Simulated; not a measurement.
# Geometry relaxation, with input and output: Al₁₆N₁₇ (charge −2) (part 1 of 3)

- system: Al₁₆N₁₇ (defect cell, 33 atoms in the cell, total charge −2)
- method: DFT PBE, scalar-relativistic, plane waves, PAW, spin-polarised

The structure derives from a Materials Project entry. It belongs to a series of runs on one base structure; here: N interstitial, charge -2, atoms relaxed at the host's cell.

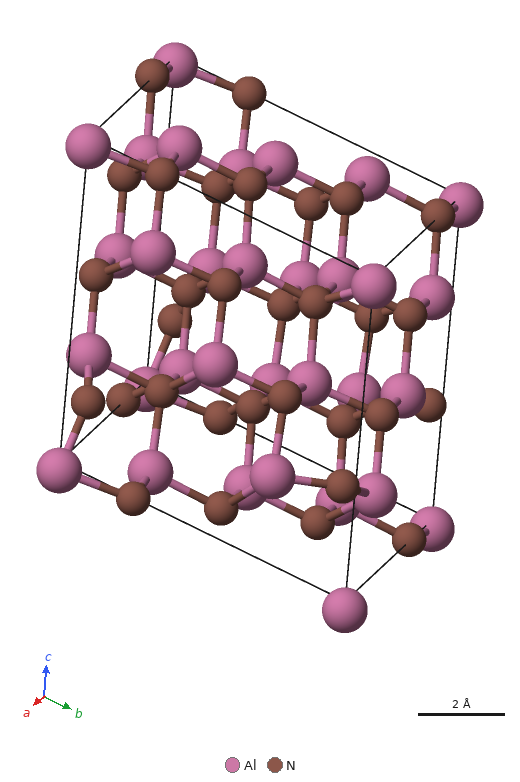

*The input geometry (ball-and-stick view of the cell of the calculation, seen slightly off an axis). An atom can appear more than once, as a periodic image.*

Results in brief

- outcome: converged
- electrons treated: 135
- free energy: −15146.7827 eV
- Fermi energy: 10.891 eV
- gap on the k-point mesh: none (metallic)
- net moment of the cell: 0.50 μB
- integrated absolute moment: 0.52 μB
- final volume: 341.47 Å³
- largest force (length of the vector) at the end: 0.007 eV/Å
- hardware: 4 threads of Intel Xeon @ 2.50GHz (Skylake/Cascade Lake), 32 GiB of memory available, shared host
- wall time: 86 s (CPU time 5.3 min)
- peak memory: 1.1 GiB

Remarks

The cell is charged and computed with a neutralising background, so its energy and pressure depend on the cell and aren't those of a real crystal. The k-point mesh may be coarse for a cell of this size, so the results may not be converged.

Input file
```yaml
crystal:
  lattice:
    - [4.4031742003, -4.4031742003, 4.4031742003]
    - [-4.4031742003, 4.4031742003, 4.4031742003]
    - [-4.4031742003, -4.4031742003, -4.4031742003]
  atoms:
    - { symbol: Al, position: [0.2528513387, 0.747849435, 0.0071376291] }
    - { symbol: Al, position: [0.5051471315, 0.7524657227, 0.7617042559] }
    - { symbol: Al, position: [0.7472623616, 0.746495381, 0.4991039301], spin: 0.091 }
    - { symbol: Al, position: [0.0006624898, 0.0016202627, 0.9728268972] }
    - { symbol: Al, position: [0.2466829881, -0.0011297212, 0.7482432347], spin: 0.091 }
    - { symbol: Al, position: [0.0056751274, 0.720114542, 0.2657329976], spin: 0.091 }
    - { symbol: Al, position: [0.7506748945, 0.2413451652, 0.0079146048] }
    - { symbol: Al, position: [0.496175622, -0.0020921739, 0.5072525903] }
    - { symbol: Al, position: [0.7623498179, 0.003046265, 0.2687445179], spin: 0.091 }
    - { symbol: Al, position: [0.0029862051, 0.2516268076, 0.75261385], spin: 0.091 }
    - { symbol: Al, position: [0.5051361549, 0.5023898872, 0.0117448026] }
    - { symbol: Al, position: [0.2473531724, 0.2453287677, 0.5062398317], spin: 0.091 }
    - { symbol: Al, position: [0.7484644957, 0.4956580264, 0.7549454206] }
    - { symbol: Al, position: [0.4961705312, 0.2479727463, 0.2572142908] }
    - { symbol: Al, position: [0.0006545957, 0.4933422306, 0.5114008445] }
    - { symbol: Al, position: [0.2506316068, 0.4913228349, 0.2578974893] }
    - { symbol: "N", position: [0.2537173164, -0.003734111, 0.0010340506] }
    - { symbol: "N", position: [0.5006595469, -0.0018120516, 0.7574715674] }
    - { symbol: "N", position: [0.7434710155, -0.0019832386, 0.5087925196], spin: 0.091 }
    - { symbol: "N", position: [0.0006567902, 0.2583227763, -0.0038062088] }
    - { symbol: "N", position: [0.2577678304, 0.252280507, 0.7707640356], spin: 0.091 }
    - { symbol: "N", position: [-0.0058141166, 0.0759845684, 0.2143955879], spin: 0.091 }
    - { symbol: "N", position: [0.7476043685, 0.4887056311, 0.0025048013] }
    - { symbol: "N", position: [0.495139133, 0.2463765964, 0.5056633976] }
    - { symbol: "N", position: [0.7446369592, 0.2525002512, 0.2611383854] }
    - { symbol: "N", position: [0.0006539905, 0.5001067829, 0.7593748227] }
    - { symbol: "N", position: [0.5061834479, 0.7518937485, 0.0111853906] }
    - { symbol: "N", position: [0.2566805973, 0.5085317025, 0.5171583056] }
    - { symbol: "N", position: [0.747600684, 0.7432128678, 0.7479889538] }
    - { symbol: "N", position: [0.5006460855, 0.4981796605, 0.2574759274] }
    - { symbol: "N", position: [0.0062159969, 0.7378586402, 0.5178708151], spin: 0.091 }
    - { symbol: "N", position: [0.2537068998, 0.7417554052, 0.2555532494] }
    - { symbol: "N", position: [-0.0016154387, -0.0445889499, 0.3347300857], spin: 0.091 }
  host:
    lattice:
      - [0.0, 2.2015871002, 2.2015871002]
      - [2.2015871002, 0.0, 2.2015871002]
      - [2.2015871002, 2.2015871002, 0.0]
    atoms:
      - { symbol: Al, position: [0.0, 0.0, 0.0] }
      - { symbol: "N", position: [0.75, 0.75, 0.75] }
total_charge: -2
basis:
  ecutwfc: 420
  xc_grid: 2
kpoints:
  mp_grid: { grid: [2, 2, 2], shift: [0.5, 0.5, 0.5] }
hamiltonian:
  xc: pbe
scf:
  occupations: { method: gaussian, width: 0.01 }
output:
  forces: true
  stress: false
  eigenvalues: true
  populations: true
  charged_corrections:
    defect_position: [0.0, 0.0, 0.5]
    epsilon: [[8.6591, 0.0, 0.0], [0.0, 8.6591, 0.0], [0.0, 0.0, 8.6591]]
magnetization:
  spin_polarized: true
relax:
  adjacent_minimum: "off"
  f_tol: 0.025
  max_steps: 45
```

Launched with:
```bash
dft run input.yaml --threads 4 --pin off --max-ram 10240MiB --backend cpu --events-out ev --progress --plain --runs-dir out
```

The program's output
```
Engine: dft, x86_64-unknown-linux-gnu
Pseudopotentials: kind: paw
Pseudopotential: Al, paw, valence charge 3, recommended cutoff 420 eV (normal), Al.paw
Pseudopotential: N, paw, valence charge 5, recommended cutoff 420 eV (normal), N.paw
Functional definition: PBE
  parameter kappa = 0.804
  parameter beta = 0.06672455060314922
  exchange = pbe_x(kappa = kappa, mu = beta*pi^2/3)
  correlation = pbe_c(beta = beta)
Crystal: 33 atoms, lattice volume = 341.474 Å³
Basis set: ecut = 420 eV, 6699 PW (Γ), exchange–correlation on 108×108×108 points (8 copies of the dense FFT grid, shifted against one another)
Bands: 102, of which v1, the nominal top of the filled ones, is band 68 counted from 1 (67 counted from 0)
Symmetry: 1 space group operations
Space group: P1 (ITA 1), of the structure as read, at distance tolerance 7.0e-5 Å
Magnetic group: BNS 1.1 (UNI 1), of the structure as read, at distance tolerance 7.0e-5 Å
k-points: 4 of 8 (time reversal used)
Non-local potential: Al, projectors of the file, l = 0: 2, l = 1: 2, l = 2: 1
Non-local potential: N, projectors of the file, l = 0: 2, l = 1: 2, l = 2: 1
PAW form: soft (Blöchl's): semilocal exchange-correlation on the pseudo side does not see the compensation charge
PAW one-centre angular grid: Al, 110 points (default); XC on 64 Gauss nodes
PAW one-centre angular grid: N, 110 points (default); XC on 64 Gauss nodes
Initial density: superposition of atomic densities (chi_scale 0.1, normalization cell, long waves kept (reshape's long-wave potential 0.09 eV rms))
Starting moments: Σ|m| = 1.001 μB on 11 of 33 sites
Initial wavefunctions: pseudopotential atomic-orbital guess
Functional: x = pbe(κ = 0.804, μ = 0.2195149727645171), c = pbe(β = 0.06672455060314922)
SCF iter   1: F=—  HF=-15163.699689 eV  |F-HF|=—  |Δ(HF+E_count)|=         —  Δρ=6.17e-2 (↑6.01e-2 ↓6.17e-2)  dr2=6.07e1  dr2_m=3.02e-2  M=0.500 μB ∫|m|=0.528 μB  β_m=0.30  ethr=3.10e-3  ⟨swp⟩=5.5  Hψ=3376  notcnv=0  defer=140
preconditioner: auto → Kerker (q_TF=auto, 2.337 Å⁻¹)  [metal: Δε(μ)=0.005 eV  Ē_g=14.235 eV  σ=0.010 eV  W_gap=0.29  n_scr=78 (ndim 8)  ℏωp=23.3 eV  f_vac=0.000  D(μ)=34.81/eV (n_scr^D=458)]
spin=Collinear: Kerker preconditioning applied to the charge; magnetization (m = ρ↑ − ρ↓) channel mixes plain (no charge-response kernel on spin).
SCF iter   2: F=—  HF=-15152.005068 eV  |F-HF|=—  |Δ(HF+E_count)|=    1.17e1  Δρ=3.55e-2 (↑3.42e-2 ↓3.55e-2)  dr2=2.01e1  dr2_m=1.55e-2  M=0.500 μB ∫|m|=0.514 μB  β_m=0.30  ethr=3.10e-3  ⟨swp⟩=2.2  Hψ=1511  notcnv=0  defer=231
SCF iter   3: F=—  HF=-15146.728569 eV  |F-HF|=—  |Δ(HF+E_count)|=    5.28e0  Δρ=1.69e-2 (↑1.69e-2 ↓1.69e-2)  dr2=2.06e0  dr2_m=7.90e-3  M=0.500 μB ∫|m|=0.508 μB  β_m=0.30  ethr=3.10e-3  ⟨swp⟩=3.1  Hψ=1364  notcnv=0  defer=230
SCF iter   4: F=—  HF=-15146.414182 eV  |F-HF|=—  |Δ(HF+E_count)|=   3.14e-1  Δρ=3.55e-3 (↑3.55e-3 ↓3.31e-3)  dr2=9.83e-2  dr2_m=4.36e-3  M=0.500 μB ∫|m|=0.506 μB  β_m=0.30  ethr=1.53e-3  ⟨swp⟩=2.2  Hψ=991  notcnv=0  defer=230
SCF iter   5: F=—  HF=-15146.432247 eV  |F-HF|=—  |Δ(HF+E_count)|=   1.81e-2  Δρ=2.10e-3 (↑2.10e-3 ↓2.07e-3)  dr2=3.45e-2  dr2_m=2.56e-3  M=0.500 μB ∫|m|=0.507 μB  β_m=0.30  ethr=7.28e-5  ⟨swp⟩=3.4  Hψ=1047  notcnv=0  defer=230
SCF iter   6: F=—  HF=-15146.439730 eV  |F-HF|=—  |Δ(HF+E_count)|=   7.48e-3  Δρ=1.07e-3 (↑9.41e-4 ↓1.07e-3)  dr2=8.33e-3  dr2_m=1.56e-3  M=0.500 μB ∫|m|=0.508 μB  β_m=0.30  ethr=2.55e-5  ⟨swp⟩=2.9  Hψ=1184  notcnv=0  defer=230
SCF iter   7: F=—  HF=-15146.442685 eV  |F-HF|=—  |Δ(HF+E_count)|=   2.95e-3  Δρ=6.89e-4 (↑5.79e-4 ↓6.89e-4)  dr2=2.27e-3  dr2_m=9.81e-4  M=0.500 μB ∫|m|=0.510 μB  β_m=0.30  ethr=6.17e-6  ⟨swp⟩=2.0  Hψ=1373  notcnv=0  defer=230
Mixer restart at iter 7: flushing history
spin-set hold released at iteration 7 (site moments contracting): the magnetisation degrees of freedom join the quasi-Newton model from the next iteration; the mixer history was flushed
SCF iter   8: F=—  HF=-15146.443750 eV  |F-HF|=—  |Δ(HF+E_count)|=   1.06e-3  Δρ=5.31e-4 (↑4.74e-4 ↓5.31e-4)  dr2=1.52e-3  dr2_m=6.40e-4  M=0.500 μB ∫|m|=0.512 μB  β_m=0.65  ethr=1.68e-6  ⟨swp⟩=2.2  Hψ=919  notcnv=0  defer=230
SCF iter   9: F=—  HF=-15146.447920 eV  |F-HF|=—  |Δ(HF+E_count)|=   4.17e-3  Δρ=4.82e-4 (↑1.65e-4 ↓4.82e-4)  dr2=1.29e-3  dr2_m=2.87e-4  M=0.500 μB ∫|m|=0.571 μB  β_m=0.82  ethr=1.12e-6  ⟨swp⟩=3.9  Hψ=1210  notcnv=0  defer=230
SCF iter  10: F=—  HF=-15146.449494 eV  |F-HF|=—  |Δ(HF+E_count)|=   1.57e-3  Δρ=4.73e-4 (↑1.50e-4 ↓4.73e-4)  dr2=1.40e-3  dr2_m=2.62e-4  M=0.500 μB ∫|m|=0.616 μB  β_m=0.25  ethr=9.59e-7  ⟨swp⟩=2.4  Hψ=1171  notcnv=0  defer=230
SCF iter  11: F=—  HF=-15146.450944 eV  |F-HF|=—  |Δ(HF+E_count)|=   1.45e-3  Δρ=3.51e-4 (↑1.57e-4 ↓3.51e-4)  dr2=7.65e-4  dr2_m=1.65e-4  M=0.500 μB ∫|m|=0.669 μB  β_m=0.21  ethr=9.59e-7  ⟨swp⟩=2.9  Hψ=1147  notcnv=0  defer=230
SCF iter  12: F=—  HF=-15146.452592 eV  |F-HF|=—  |Δ(HF+E_count)|=   1.65e-3  Δρ=1.36e-4 (↑1.24e-4 ↓1.36e-4)  dr2=1.41e-4  dr2_m=2.94e-5  M=0.500 μB ∫|m|=0.745 μB  β_m=0.59  ethr=5.67e-7  ⟨swp⟩=3.5  Hψ=1279  notcnv=0  defer=230
SCF iter  13: F=—  HF=-15146.452751 eV  |F-HF|=—  |Δ(HF+E_count)|=   1.58e-4  Δρ=1.36e-4 (↑6.04e-5 ↓1.36e-4)  dr2=9.69e-5  dr2_m=1.98e-5  M=0.500 μB ∫|m|=0.777 μB  β_m=0.79  ethr=1.04e-7  ⟨swp⟩=3.5  Hψ=1382  notcnv=0  defer=232
SCF iter  14: F=—  HF=-15146.452825 eV  |F-HF|=—  |Δ(HF+E_count)|=   7.41e-5  Δρ=4.55e-5 (↑3.16e-5 ↓4.55e-5)  dr2=1.73e-5  dr2_m=2.41e-6  M=0.500 μB ∫|m|=0.769 μB  β_m=0.90  ethr=7.18e-8  ⟨swp⟩=2.0  Hψ=1221  notcnv=0  defer=235
SCF iter  15: F=—  HF=-15146.452830 eV  |F-HF|=—  |Δ(HF+E_count)|=   5.01e-6  Δρ=3.49e-5 (↑9.05e-6 ↓3.49e-5)  dr2=7.69e-6  dr2_m=1.23e-6  M=0.500 μB ∫|m|=0.775 μB  β_m=0.95  ethr=1.16e-8  ⟨swp⟩=17.6  Hψ=5247  notcnv=0
SCF iter  16: F=—  HF=-15146.452837 eV  |F-HF|=—  |Δ(HF+E_count)|=   7.70e-6  Δρ=1.09e-5 (↑4.68e-6 ↓1.09e-5)  dr2=7.80e-7  dr2_m=1.09e-7  M=0.500 μB ∫|m|=0.772 μB  β_m=0.85  ethr=5.69e-9  ⟨swp⟩=5.4  Hψ=2714  notcnv=0
SCF iter  17: F=-15146.452838 eV  HF=-15146.452838 eV  |F-HF|=1.45e-8  |Δ(HF+E_count)|=   7.70e-7  Δρ=1.84e-6 (↑1.49e-6 ↓1.84e-6)  dr2=5.30e-8  dr2_m=4.15e-9  M=0.500 μB ∫|m|=0.771 μB  ethr=5.78e-10  ⟨swp⟩=4.0  Hψ=2267  notcnv=0
SCF 1 converged in 17 iterations: F = -15146.452838 eV  dr2 = 5.30e-8
  greatest PAW one-centre occupation: 0.807 electrons in one spin orbital (limit 2), on the N atom at site 32 (counted from 0), in its partial waves of l = 0
relax step   1: F+E_penalty+E_count = -15146.45283822 eV  Δ(F+E_penalty+E_count) = +0.000e0 eV  max|allowed force component| = 1.792e0 eV/Å  Δτ_max = 0.0000 Å  (17 SCF iters, dr2 threshold 1.56e-5 eV, accepted)
Initial density: handed on by an earlier stage of this run
Starting moments: Σ|m| = 1.001 μB on 11 of 33 sites; this step starts from the density that it was given
Initial wavefunctions: those handed on with the density
iter 1 solved again at ethr=2.61e-5 eV; its pass at ethr=3.10e-3 eV (dr2=3.52e-2 eV) is discarded
SCF iter   1: F=—  HF=-15146.658451 eV  |F-HF|=—  |Δ(HF+E_count)|=         —  Δρ=1.80e-3 (↑1.52e-3 ↓1.80e-3)  dr2=3.66e-2  dr2_m=5.93e-4  M=0.500 μB ∫|m|=0.658 μB  β_m=0.30  ethr=2.61e-5  ⟨swp⟩=2.0  Hψ=2055  notcnv=0  defer=237
preconditioner: auto → Kerker (q_TF=auto, 2.337 Å⁻¹)  [metal: Δε(μ)=0.002 eV  Ē_g=13.296 eV  σ=0.010 eV  W_gap=0.13  n_scr=78 (ndim 8)  ℏωp=23.3 eV  f_vac=0.000  D(μ)=27.86/eV (n_scr^D=320)]
spin=Collinear: Kerker preconditioning applied to the charge; magnetization (m = ρ↑ − ρ↓) channel mixes plain (no charge-response kernel on spin).
SCF iter   2: F=—  HF=-15146.655498 eV  |F-HF|=—  |Δ(HF+E_count)|=   2.95e-3  Δρ=1.26e-3 (↑9.99e-4 ↓1.26e-3)  dr2=1.90e-2  dr2_m=3.66e-4  M=0.500 μB ∫|m|=0.648 μB  β_m=0.60  ethr=2.61e-5  ⟨swp⟩=1.6  Hψ=587  notcnv=0  defer=237
SCF iter   3: F=—  HF=-15146.653756 eV  |F-HF|=—  |Δ(HF+E_count)|=   1.74e-3  Δρ=3.60e-4 (↑2.21e-4 ↓3.60e-4)  dr2=2.43e-3  dr2_m=4.39e-5  M=0.500 μB ∫|m|=0.621 μB  β_m=0.74  ethr=1.41e-5  ⟨swp⟩=2.6  Hψ=1064  notcnv=0  defer=237
SCF iter   4: F=—  HF=-15146.653554 eV  |F-HF|=—  |Δ(HF+E_count)|=   2.01e-4  Δρ=1.12e-4 (↑9.21e-5 ↓1.12e-4)  dr2=2.12e-4  dr2_m=5.08e-6  M=0.500 μB ∫|m|=0.602 μB  β_m=0.84  ethr=1.80e-6  ⟨swp⟩=2.4  Hψ=1106  notcnv=0  defer=237
iter 5 did not close the SCF: its close was put off for a magnetic moment that had not settled (scf_convergence_deferred on its scf_iter line)
SCF iter   5: F=-15146.653514 eV  HF=-15146.653554 eV  |F-HF|=4.00e-5  |Δ(HF+E_count)|=   8.43e-7  Δρ=6.48e-5 (↑6.30e-5 ↓6.48e-5)  dr2=5.96e-5  dr2_m=1.10e-6  M=0.500 μB ∫|m|=0.595 μB  β_m=0.78  ethr=7.41e-8  ⟨swp⟩=13.1  Hψ=4824  notcnv=0
iter 6 did not close the SCF: its close was put off for a magnetic moment that had not settled (scf_convergence_deferred on its scf_iter line)
SCF iter   6: F=-15146.653545 eV  HF=-15146.653548 eV  |F-HF|=2.89e-6  |Δ(HF+E_count)|=   5.94e-6  Δρ=1.99e-5 (↑1.99e-5 ↓1.69e-5)  dr2=6.86e-6  dr2_m=2.75e-7  M=0.500 μB ∫|m|=0.593 μB  β_m=0.89  ethr=4.41e-8  ⟨swp⟩=3.9  Hψ=2861  notcnv=0
SCF iter   7: F=-15146.653548 eV  HF=-15146.653548 eV  |F-HF|=7.08e-7  |Δ(HF+E_count)|=   6.28e-7  Δρ=8.00e-6 (↑8.00e-6 ↓7.77e-6)  dr2=1.11e-6  dr2_m=1.37e-8  M=0.500 μB ∫|m|=0.591 μB  ethr=5.08e-9  ⟨swp⟩=3.1  Hψ=2666  notcnv=0
SCF 2 converged in 7 iterations: F = -15146.653548 eV  dr2 = 1.11e-6
[... from here on the iterations of each SCF are left out, up to the last one ...]
relax step   2: F+E_penalty+E_count = -15146.65354756 eV  Δ(F+E_penalty+E_count) = -2.007e-1 eV  max|allowed force component| = 1.035e0 eV/Å  Δτ_max = 0.0363 Å  (7 SCF iters, dr2 threshold 1.00e-4 eV, accepted)
preconditioner: auto → Kerker (q_TF=auto, 2.337 Å⁻¹)  [metal: Δε(μ)=0.001 eV  Ē_g=13.299 eV  σ=0.010 eV  W_gap=0.05  n_scr=78 (ndim 8)  ℏωp=23.3 eV  f_vac=0.000  D(μ)=28.14/eV (n_scr^D=320)]
spin=Collinear: Kerker preconditioning applied to the charge; magnetization (m = ρ↑ − ρ↓) channel mixes plain (no charge-response kernel on spin).
SCF 3 converged in 6 iterations: F = -15146.761193 eV  dr2 = 1.54e-5
relax step   3: F+E_penalty+E_count = -15146.76119276 eV  Δ(F+E_penalty+E_count) = -1.076e-1 eV  max|allowed force component| = 2.244e-1 eV/Å  Δτ_max = 0.0555 Å  (6 SCF iters, dr2 threshold 6.69e-5 eV, accepted)
preconditioner: auto → Kerker (q_TF=auto, 2.337 Å⁻¹)  [metal: Δε(μ)=0.000 eV  Ē_g=13.290 eV  σ=0.010 eV  W_gap=0.00  n_scr=78 (ndim 8)  ℏωp=23.3 eV  f_vac=0.000  D(μ)=28.21/eV (n_scr^D=320)]
spin=Collinear: Kerker preconditioning applied to the charge; magnetization (m = ρ↑ − ρ↓) channel mixes plain (no charge-response kernel on spin).
SCF 4 converged in 6 iterations: F = -15146.781663 eV  dr2 = 1.32e-6
relax step   4: F+E_penalty+E_count = -15146.78166298 eV  Δ(F+E_penalty+E_count) = -2.047e-2 eV  max|allowed force component| = 6.866e-2 eV/Å  Δτ_max = 0.0143 Å  (6 SCF iters, dr2 threshold 3.15e-6 eV, accepted)
preconditioner: auto → Kerker (q_TF=auto, 2.337 Å⁻¹)  [metal: Δε(μ)=0.000 eV  Ē_g=13.289 eV  σ=0.010 eV  W_gap=0.00  n_scr=78 (ndim 8)  ℏωp=23.3 eV  f_vac=0.000  D(μ)=28.21/eV (n_scr^D=320)]
spin=Collinear: Kerker preconditioning applied to the charge; magnetization (m = ρ↑ − ρ↓) channel mixes plain (no charge-response kernel on spin).
SCF 5 converged in 7 iterations: F = -15146.782509 eV  dr2 = 6.89e-9
relax step   5: F+E_penalty+E_count = -15146.78250876 eV  Δ(F+E_penalty+E_count) = -8.458e-4 eV  max|allowed force component| = 2.687e-2 eV/Å  Δτ_max = 0.0049 Å  (7 SCF iters, accepted)
preconditioner: auto → Kerker (q_TF=auto, 2.337 Å⁻¹)  [metal: Δε(μ)=0.000 eV  Ē_g=13.287 eV  σ=0.010 eV  W_gap=0.00  n_scr=78 (ndim 8)  ℏωp=23.3 eV  f_vac=0.000  D(μ)=28.21/eV (n_scr^D=320)]
spin=Collinear: Kerker preconditioning applied to the charge; magnetization (m = ρ↑ − ρ↓) channel mixes plain (no charge-response kernel on spin).
SCF 6 converged in 7 iterations: F = -15146.782645 eV  dr2 = 6.27e-9
relax step   6: F+E_penalty+E_count = -15146.78264497 eV  Δ(F+E_penalty+E_count) = -1.362e-4 eV  max|allowed force component| = 3.637e-2 eV/Å  Δτ_max = 0.0056 Å  (7 SCF iters, accepted)
SCF iter   1: F=—  HF=-15146.782827 eV  |F-HF|=—  |Δ(HF+E_count)|=         —  Δρ=8.10e-5 (↑8.10e-5 ↓8.10e-5)  dr2=5.40e-5  dr2_m=1.70e-7  M=0.500 μB ∫|m|=0.519 μB  β_m=0.30  ethr=4.69e-7  ⟨swp⟩=2.0  Hψ=1583  notcnv=0  defer=241
spin=Collinear: Kerker preconditioning applied to the charge; magnetization (m = ρ↑ − ρ↓) channel mixes plain (no charge-response kernel on spin).
SCF iter   2: F=—  HF=-15146.782727 eV  |F-HF|=—  |Δ(HF+E_count)|=   9.97e-5  Δρ=5.31e-5 (↑5.31e-5 ↓5.29e-5)  dr2=2.27e-5  dr2_m=9.90e-8  M=0.500 μB ∫|m|=0.519 μB  β_m=0.54  ethr=4.00e-8  ⟨swp⟩=2.0  Hψ=960  notcnv=0  defer=241
SCF iter   3: F=—  HF=-15146.782724 eV  |F-HF|=—  |Δ(HF+E_count)|=   3.50e-6  Δρ=1.27e-5 (↑1.27e-5 ↓1.21e-5)  dr2=2.23e-6  dr2_m=1.01e-8  M=0.500 μB ∫|m|=0.519 μB  β_m=0.75  ethr=1.68e-8  ⟨swp⟩=2.0  Hψ=1113  notcnv=0  defer=241
SCF iter   4: F=—  HF=-15146.782723 eV  |F-HF|=—  |Δ(HF+E_count)|=   3.74e-7  Δρ=2.40e-6 (↑2.38e-6 ↓2.40e-6)  dr2=1.46e-7  dr2_m=1.13e-10  M=0.500 μB ∫|m|=0.519 μB  β_m=0.87  ethr=1.65e-9  ⟨swp⟩=2.0  Hψ=988  notcnv=0  defer=241
SCF iter   5: F=-15146.782723 eV  HF=-15146.782723 eV  |F-HF|=1.18e-8  |Δ(HF+E_count)|=   2.54e-8  Δρ=1.04e-6 (↑1.04e-6 ↓1.02e-6)  dr2=1.92e-8  dr2_m=1.01e-10  M=0.500 μB ∫|m|=0.519 μB  ethr=7.41e-11  ⟨swp⟩=8.6  Hψ=3337  notcnv=0
SCF 7 converged in 5 iterations: F = -15146.782723 eV  dr2 = 1.92e-8
relax step   7: F+E_penalty+E_count = -15146.78272320 eV  Δ(F+E_penalty+E_count) = -7.822e-5 eV  max|allowed force component| = 5.498e-3 eV/Å  Δτ_max = 0.0015 Å  (5 SCF iters, accepted)
```
